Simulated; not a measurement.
# Li3N: single points about a listed cell

How do energy, forces, pressure and gap of Li3N change under further strains and shifts, distortions that keep the symmetry, other functionals? Each case is one self-consistent run.

Computed with an electronic-structure code (DFT r2SCAN, scalar-relativistic, plane waves, PAW, unless a step's input says otherwise).

### Step 1. The starting structure

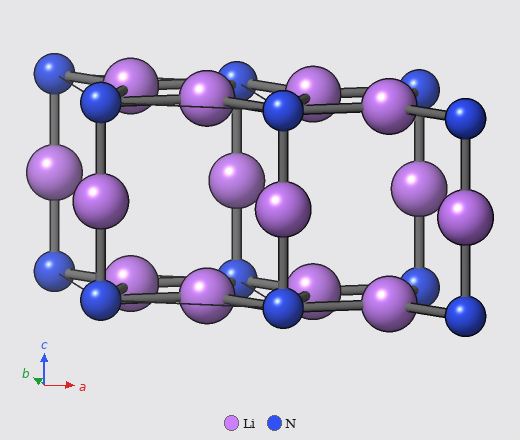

Start, viewed slightly off an axis; lithium purple, nitrogen blue. 2×1×1 cells are drawn. Atoms on the faces are drawn again on the opposite ones.

Coordinates:

```cif
data_structure
_symmetry_space_group_name_H-M 'P6/mmm'
_symmetry_Int_Tables_number 191
_cell_length_a 3.6768
_cell_length_b 3.6768
_cell_length_c 3.8805
_cell_angle_alpha 90.000
_cell_angle_beta 90.000
_cell_angle_gamma 120.000
_cell_volume 45.43
loop_
_atom_site_label
_atom_site_type_symbol
_atom_site_symmetry_multiplicity
_atom_site_Wyckoff_symbol
_atom_site_fract_x
_atom_site_fract_y
_atom_site_fract_z
_atom_site_occupancy
Li1 Li 1 b 0.00000 0.00000 0.50000 1
Li2 Li 2 c 0.33333 0.66667 0.00000 1
N1 N 1 a 0.00000 0.00000 0.00000 1
```

The structure comes from the Crystallography Open Database.

### Step 2. A distortion that keeps the symmetry

Against the listed cell: strain xx, yy, zz, yz, xz, xy = +3.9, +3.9, +6.9, +0.0, +0.0, +0.0 %.

The input, input.yaml:

```yaml
crystal:
  lattice:
    - [3.8204789532, 0.0, 0.0]
    - [-1.9102394766, 3.3086318281, 0.0]
    - [0.0, 0.0, 4.1485328676]
  atoms:
    - { symbol: Li, position: [0.0, 0.0, 0.5] }
    - { symbol: Li, position: [0.3333333333, 0.6666666667, 0.0] }
    - { symbol: Li, position: [0.6666666667, 0.3333333333, 0.0] }
    - { symbol: "N", position: [0.0, 0.0, 0.0] }
basis:
  ecutwfc: 500
kpoints:
  mp_grid: { grid: [12, 12, 8] }
hamiltonian:
  xc: r2scan
scf:
  occupations: { method: gaussian, width: 0.02 }
output:
  forces: true
  stress: true
  eigenvalues: true
  write_density: true
  write_potential: true
  elf: true
  volumetric_format: npy
```

Launch:

```console
dft run input.yaml --threads 1 --pin off --max-ram 3584MiB --backend cpu --events-out ev --progress --plain --runs-dir out
```

What it wrote, cut to the lines that bear on the results:

```text
Warning: RAYON_NUM_THREADS=1 ignored (pool sized by the plan → 1); use --threads N
[...]
Pseudopotentials: kind: paw
Pseudopotential: Li, paw, valence charge 3, recommended cutoff 500 eV (meta_gga), Li.paw
Pseudopotential: N, paw, valence charge 5, recommended cutoff 500 eV (meta_gga), N.paw
Functional definition: r2SCAN
[...]
Crystal: 4 atoms, lattice volume = 52.440 Å³
Basis set: ecut = 500 eV, 1305 PW (Γ), exchange–correlation on 120×120×128 points (64 copies of the dense FFT grid, shifted against one another)
Bands: 11, of which v1, the nominal top of the filled ones, is band 7 counted from 1 (6 counted from 0)
Symmetry: 24 space group operations
Space group: P6/mmm (ITA 191), of the structure as read, at distance tolerance 3.7e-5 Å
k-points: 95 of 1152
[...]
SCF iter   1: F=—  HF=-1001.702962 eV  |F-HF|=—  |Δ(HF+E_count)|=         —  Δρ=7.40e-3  dr2=5.61e-2  dr2_τ=5.43e-2  ethr=1.77e-3  ⟨swp⟩=5.0  Hψ=5549  notcnv=0
[...]
SCF iter   6: F=-1001.757225 eV  HF=-1001.757225 eV  |F-HF|=2.92e-8  |Δ(HF+E_count)|=   8.08e-7  Δρ=1.50e-5  dr2=9.36e-8  dr2_τ=1.10e-8  ethr=7.14e-10  ⟨swp⟩=6.1  Hψ=5959  notcnv=0
the search or the solves at the SCF's close seem to have found levels that the self-consistency loop had missed (the run counts 1). By its estimate they hold under 1e-12 electrons; where the run keeps them, the occupations were computed again with them
[...]
SCF converged after 6 iterations
Free energy (F): -1001.757225 eV
[...]
E sigma→0 (E₀):  -1001.757225 eV
Fermi energy:    1.954843 eV
[...]
--- Forces (eV/Å), atoms counted from 1 ---
  atom   1  Li     0.00000000     0.00000000     0.00000000
  atom   2  Li     0.00000000     0.00000000     0.00000000
  atom   3  Li     0.00000000    -0.00000000    -0.00000000
  atom   4  N      0.00000000    -0.00000000     0.00000000
[...]
--- Stress (GPa, compression-positive) ---
       -6.963925      -0.000000       0.000000
       -0.000000      -6.963925       0.000000
        0.000000       0.000000      -8.163419
  P = ⅓ Tr σ = -7.3638 GPa (-73.638 kbar)
--- Band table (eV; the first three rows and the last of 95) ---
  k-point 0: bands = ["-44.7347", "-44.5630", "-44.5192", "-10.6298", "0.0966", "1.3242", "1.3242", "2.4294", "9.0144", "9.0144", "9.4594"]
[...]
```

Wall time 8.5 s (1 thread of Arm Neoverse V2, shared host); peak memory 0.47 GiB.

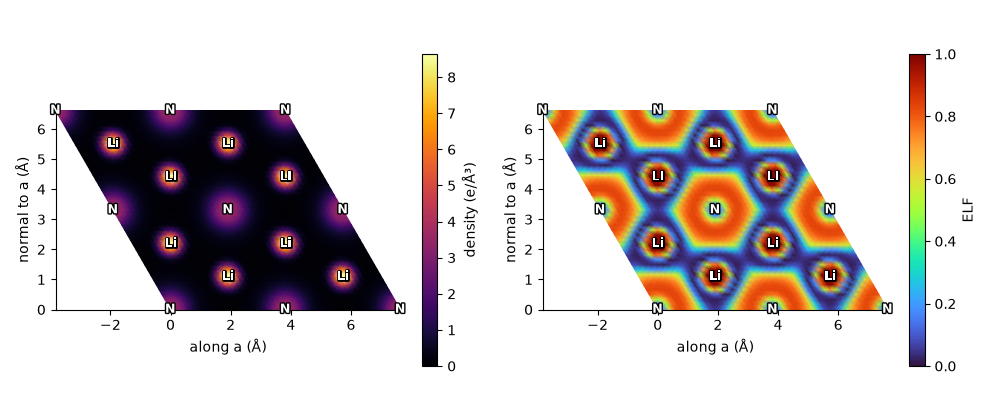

Density (left) and ELF (right) in the ab plane at z = 0.000 (fractional), which holds Li and N. Only atoms in the plane are labelled. Both are smooth fields of the valence electrons: close to the nuclei they are not physical.

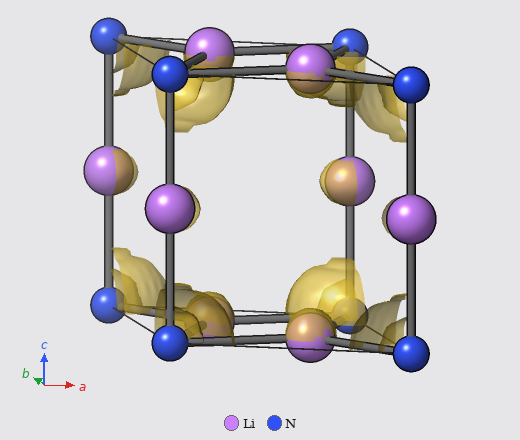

Surface of ELF = 0.78, drawn in one cell.

Outside the cores ELF peaks at 0.84 in the shell around N, 0.8 Å from N.

### Step 3. Another functional, on a distorted cell: PBE

Against the listed cell: strain xx, yy, zz, yz, xz, xy = +4.1, +4.1, +5.6, +0.0, +0.0, +0.0 %.

The input, input.yaml:

```yaml
crystal:
  lattice:
    - [3.8270604073, 0.0, 0.0]
    - [-1.9135302037, 3.3143315345, 0.0]
    - [0.0, 0.0, 4.0972718589]
  atoms:
    - { symbol: Li, position: [0.0, 0.0, 0.5] }
    - { symbol: Li, position: [0.3333333333, 0.6666666667, 0.0] }
    - { symbol: Li, position: [0.6666666667, 0.3333333333, 0.0] }
    - { symbol: "N", position: [0.0, 0.0, 0.0] }
basis:
  ecutwfc: 420
kpoints:
  mp_grid: { grid: [12, 12, 8] }
hamiltonian:
  xc: pbe
scf:
  occupations: { method: gaussian, width: 0.02 }
output:
  forces: true
  stress: true
  eigenvalues: true
```

Launch:

```console
dft run input.yaml --threads 1 --pin off --max-ram 3584MiB --backend cpu --events-out ev --progress --plain --runs-dir out
```

What it wrote, cut to the lines that bear on the results:

```text
Warning: RAYON_NUM_THREADS=1 ignored (pool sized by the plan → 1); use --threads N
[...]
[... 1 set-up line as earlier in the session ...]
Pseudopotential: Li, paw, valence charge 3, recommended cutoff 420 eV (normal), Li.paw
Pseudopotential: N, paw, valence charge 5, recommended cutoff 420 eV (normal), N.paw
Functional definition: PBE
[...]
Crystal: 4 atoms, lattice volume = 51.970 Å³
Basis set: ecut = 420 eV, 1033 PW (Γ), exchange–correlation on 54×54×60 points (8 copies of the dense FFT grid, shifted against one another)
Bands: 11, of which v1, the nominal top of the filled ones, is band 7 counted from 1 (6 counted from 0)
[... 2 set-up lines as earlier in the session ...]
k-points: 95 of 1152
[...]
SCF iter   1: F=—  HF=-999.412668 eV  |F-HF|=—  |Δ(HF+E_count)|=         —  Δρ=1.31e-3  dr2=1.34e-3  ethr=1.77e-3  ⟨swp⟩=4.6  Hψ=5475  notcnv=0
[...]
SCF iter   6: F=-999.412471 eV  HF=-999.412471 eV  |F-HF|=1.93e-12  |Δ(HF+E_count)|=   1.02e-9  Δρ=1.63e-7  dr2=9.09e-12  ethr=4.73e-12  ⟨swp⟩=1.1  Hψ=3074  notcnv=0
[...]
SCF converged after 6 iterations
Free energy (F): -999.412471 eV
[...]
E sigma→0 (E₀):  -999.412471 eV
Fermi energy:    1.976697 eV
[...]
--- Forces (eV/Å), atoms counted from 1 ---
  atom   1  Li     0.00000000    -0.00000000     0.00000000
  atom   2  Li     0.00000000    -0.00000000     0.00000000
  atom   3  Li    -0.00000000     0.00000000    -0.00000000
  atom   4  N     -0.00000000     0.00000000     0.00000000
[...]
--- Stress (GPa, compression-positive) ---
       -6.158287      -0.000000       0.000000
       -0.000000      -6.158287       0.000000
       -0.000000       0.000000      -6.646764
  P = ⅓ Tr σ = -6.3211 GPa (-63.211 kbar)
--- Band table (eV; the first three rows and the last of 95) ---
  k-point 0: bands = ["-43.1730", "-42.9520", "-42.8539", "-9.6746", "0.3198", "1.4872", "1.4872", "2.3002", "8.3925", "8.3925", "8.9955"]
[...]
```

It took 2.8 s on 1 thread of Arm Neoverse V2, shared host; peak memory 0.32 GiB.

### Step 4. A distortion that keeps the symmetry

Against the listed cell: strain xx, yy, zz, yz, xz, xy = +0.3, +0.3, -1.2, +0.0, +0.0, +0.0 %.

input.yaml, as its differences from that of step 3:

```diff
@@ -2,5 +2,5 @@
   lattice:
-    - [3.8270604073, 0.0, 0.0]
-    - [-1.9135302037, 3.3143315345, 0.0]
-    - [0.0, 0.0, 4.0972718589]
+    - [3.6888498712, 0.0, 0.0]
+    - [-1.8444249356, 3.1946376992, 0.0]
+    - [0.0, 0.0, 3.8349908916]
   atoms:
@@ -11,3 +11,3 @@
 basis:
-  ecutwfc: 420
+  ecutwfc: 500
 kpoints:
@@ -15,3 +15,3 @@
 hamiltonian:
-  xc: pbe
+  xc: r2scan
 scf:
```

Launch:

```console
dft run input.yaml --threads 1 --pin off --max-ram 3584MiB --backend cpu --events-out ev --progress --plain --runs-dir out
```

What it wrote, cut to the lines that bear on the results:

```text
Warning: RAYON_NUM_THREADS=1 ignored (pool sized by the plan → 1); use --threads N
[...]
[... 4 set-up lines as earlier in the session ...]
[...]
Crystal: 4 atoms, lattice volume = 45.194 Å³
Basis set: ecut = 500 eV, 1153 PW (Γ), exchange–correlation on 108×108×120 points (64 copies of the dense FFT grid, shifted against one another)
Bands: 11, of which v1, the nominal top of the filled ones, is band 7 counted from 1 (6 counted from 0)
[... 1 set-up line as earlier in the session ...]
Space group: P6/mmm (ITA 191), of the structure as read, at distance tolerance 3.6e-5 Å
k-points: 95 of 1152
[...]
SCF iter   1: F=—  HF=-1001.904306 eV  |F-HF|=—  |Δ(HF+E_count)|=         —  Δρ=6.19e-3  dr2=2.80e-2  dr2_τ=6.85e-2  ethr=1.77e-3  ⟨swp⟩=5.1  Hψ=5636  notcnv=0
[...]
SCF iter   6: F=-1001.977437 eV  HF=-1001.977437 eV  |F-HF|=3.98e-8  |Δ(HF+E_count)|=   1.00e-7  Δρ=1.35e-5  dr2=4.23e-8  dr2_τ=9.99e-9  ethr=7.14e-10  ⟨swp⟩=3.0  Hψ=3693  notcnv=0
[...]
SCF converged after 6 iterations
Free energy (F): -1001.977437 eV
[...]
E sigma→0 (E₀):  -1001.977437 eV
Fermi energy:    2.829994 eV
[...]
--- Forces (eV/Å), atoms counted from 1 ---
  atom   1  Li     0.00000000     0.00000000     0.00000000
  atom   2  Li     0.00000000     0.00000000     0.00000000
  atom   3  Li    -0.00000000    -0.00000000     0.00000000
  atom   4  N      0.00000000     0.00000000     0.00000000
[...]
--- Stress (GPa, compression-positive) ---
       -3.175906       0.000000       0.000000
        0.000000      -3.175906       0.000000
        0.000000       0.000000       0.520440
  P = ⅓ Tr σ = -1.9438 GPa (-19.438 kbar)
--- Band table (eV; the first three rows and the last of 95) ---
  k-point 0: bands = ["-43.8816", "-43.5896", "-43.1493", "-10.1096", "0.6593", "1.8764", "1.8764", "3.5504", "9.9550", "9.9550", "11.1614"]
[...]
```

Wall time 5.6 s (1 thread of Arm Neoverse V2, shared host); peak memory 0.41 GiB.

### Step 5. Results

| step | case | energy (meV/atom) | pressure (GPa) | largest force (eV/Å) | gap on the mesh (eV) |
| --- | --- | --- | --- | --- | --- |
|  | listed cell, run earlier | 0 | -2.2 | 0.00 | 1.39 |
| 2 | a distortion that keeps the symmetry | +56.2 | -7.4 | 0.00 | 0.95 |
| 3 | another functional, on a distorted cell: PBE | n/a | -6.3 | 0.00 | 0.65 |
| 4 | a distortion that keeps the symmetry | +1.1 | -1.9 | 0.00 | 1.44 |

Energies are counted from the listed cell, with the smearing taken to zero. Other atoms or functionals have another zero of energy (n/a). 

The listed cell carries -2.2 GPa and forces up to 0.00 eV/Å at this level, so it is not this functional's equilibrium. The lowest comparable point ties with the listed cell within 3 meV/atom. The costliest is step 2, at 56 meV/atom. Among the distorted cells of the listed formula and level the gap runs from 0.95 eV to 1.44 eV.

The gaps are Kohn-Sham values of a semilocal functional, not quasiparticle or optical gaps.
